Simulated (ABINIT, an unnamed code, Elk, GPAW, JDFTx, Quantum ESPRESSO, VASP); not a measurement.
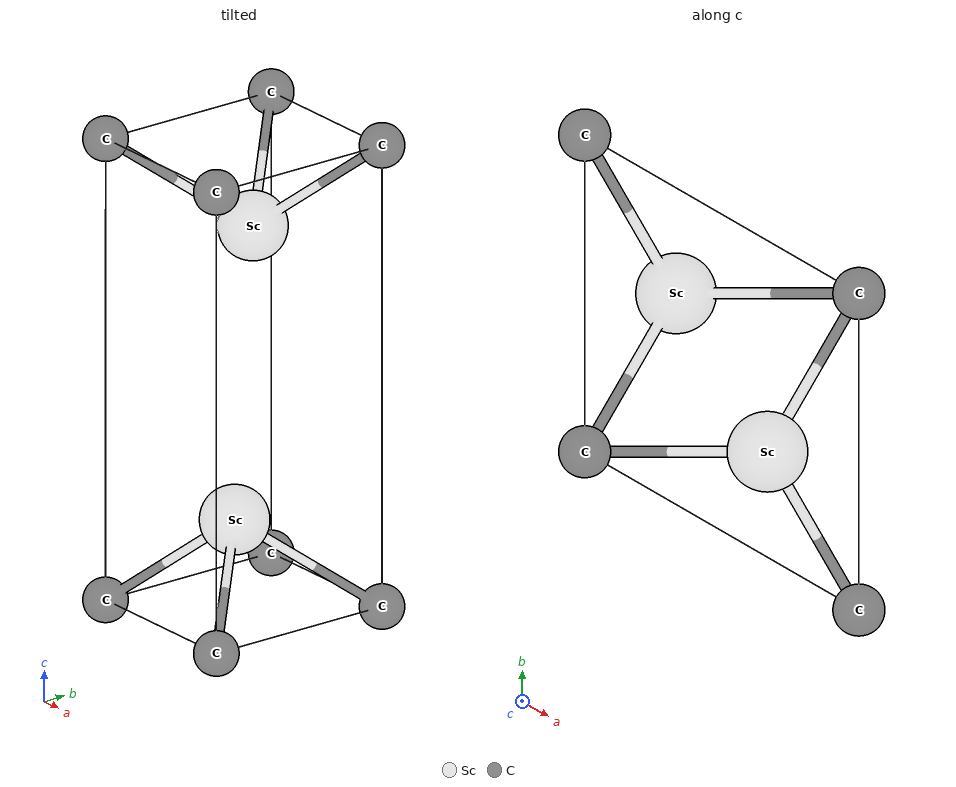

Sc2C, space group P-3m1 (No. 164), a = 3.333 Å, b = 3.333 Å, c = 5.650 Å, α = 90.00°, β = 90.00°, γ = 120.00° (18.12 Å³/atom). The image is a ball-and-stick drawing of a crystal, viewed slightly off an axis and along the c axis. The conventional unit cell is outlined; an atom on or near a face, edge or corner is repeated at each equivalent position. The cell is a structure listed in the Materials Project. It needn't be the stable form of this composition.

The cell was scaled uniformly, at fixed shape and fractional positions, in seven programs or potential sets. Alike in all runs: functional PBE; k mesh 9 × 9 × 5 on the run's cell of 3 atoms; occupations fermi-dirac, width 0.05 eV; no spin polarisation; no spin-orbit coupling.

Energies from JDFTx (PseudoDojo 0.5 standard):

```tsv
volume (Å³/atom)	E − E(lowest point) (meV/atom)
17.030	20.01
17.392	7.87
17.754	1.37
18.117	0.00
18.479	3.29
18.841	10.82
19.204	22.19
```

**Fit a third-order Birch-Murnaghan equation of state to these points.**

V0 = 18.04 Å³/atom, B0 = 105 GPa and B0′ = 3.8. V0 lies 0.4 % below the volume of the cell as given.

The same fit in all programs:

| program | V0 (Å³/atom) | B0 (GPa) | B0′ |
| --- | --- | --- | --- |
| JDFTx (PseudoDojo 0.5 standard) | 18.04 | 105 | 3.8 |
| VASP (PBE potentials, release 64 Sc_sv, C) | 18.10 | 104 | 3.7 |
| GPAW (PAW data 1.2.1) | ? | ? | ? |
| Elk (all-electron) | 18.04 | 105 | 3.8 |
| ABINIT (JTH PAW PBE v2.0) | 18.05 | 106 | 3.7 |
| Quantum ESPRESSO (SSSP 1.3 efficiency) | 18.07 | 104 | 3.8 |
| unnamed-code LAPW (all-electron) | 18.03 | 105 | 3.8 |

**What does GPAW (PAW data 1.2.1) give?**

V0 = 18.02 Å³/atom, B0 = 105 GPa and B0′ = 3.8. The other rows span 18.03 to 18.10 Å³/atom and 104 to 106 GPa.

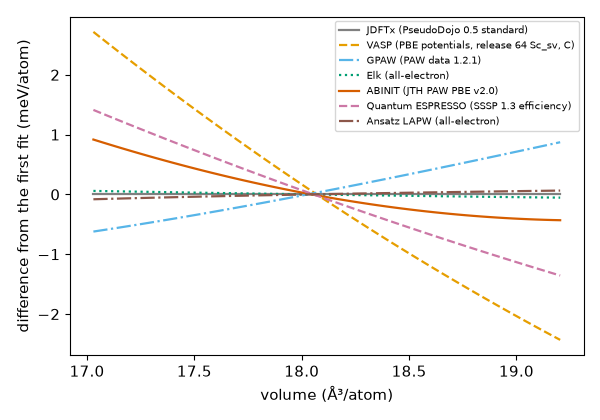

Each fitted curve, counted from its own minimum, less that of JDFTx (PseudoDojo 0.5 standard). With one functional throughout, the spread comes from potentials, basis sets and numerical settings; B0′ is uncertain by a few tenths over so narrow a range.

Caveat: the cell was scaled at fixed shape and fractional positions, which overstates the stiffness of a crystal with free parameters, most of all of layers and chains; GGAs such as PBE, without a dispersion term, bind van der Waals layers too weakly, while LDA tends to overbind them.

Wall times with 3 atoms in the input: PBE equation of state in the unnamed code, 67 s on 2 threads. Time covers all that its run computed. The hosts were shared with other jobs. The unnamed code was a development build. Quantum ESPRESSO was version 7.5.
